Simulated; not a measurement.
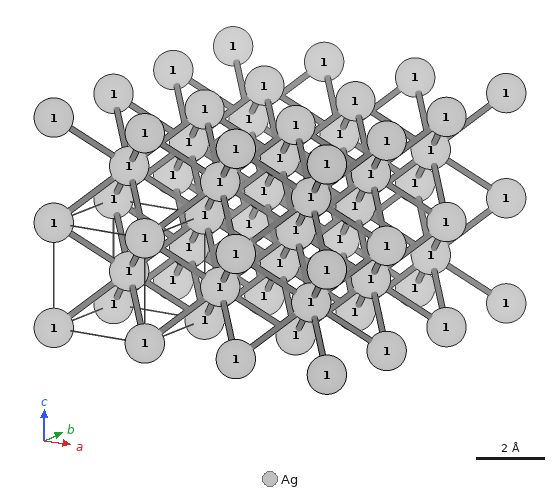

Reference structure: a crystal of Ag (set up in Im-3m). The picture is a ball-and-stick view of the conventional cell (2 times the calculation's cell), repeated 3 × 3 × 2 with one cell outlined, seen from a free direction. Lengths and directions refer to the drawn axes.

These are results of DFT PBEsol, scalar-relativistic, plane waves, PAW, not measurements. (plane-wave cutoff 420 eV; occupations gaussian; smearing width 0.1 eV; no spin polarisation) The k-mesh is chosen for each cell (18×18×18, 20×20×20).

The variant: The crystal is put under a hydrostatic pressure of 25 GPa. Cell and atoms are relaxed at that pressure.

Q: Predict the response.

A: The energy rises by 148 meV per atom. (The two runs use different k-meshes.) The pressure goes from 0.0 to 25.0 GPa. It is metallic before and after. The drawn cell changes as follows: a = b = c 3.225 → 3.074 Å (−4.7 %); the volume changes by −13.4 %. The atoms keep their places relative to the cell (all moves are under 0.005 Å). Some distances before and after: Ag–Ag 3.225 → 3.074 Å, Ag–Ag 2.793 → 2.662 Å. The space group stays Im-3m (No. 229).

The changed structure in the same view:

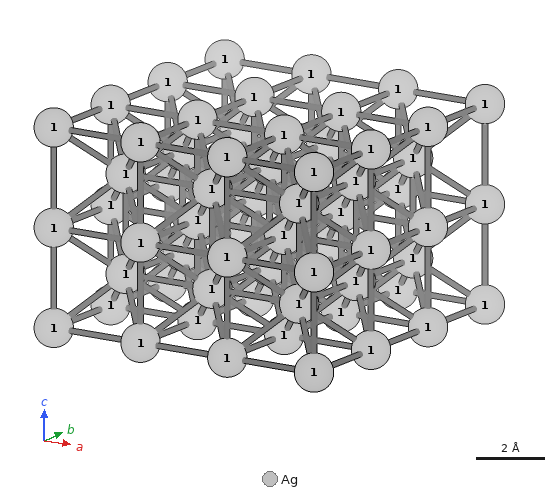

Run times: of two of the runs behind this, the shorter took 6.2 s of wall time and the longer 18 s, on one thread of Arm Neoverse V1 or Intel Xeon 6975P-C (Granite Rapids). Of these: PBEsol cell relaxation, 18 s. The hosts were shared, so the times are rough. The program was a development build.
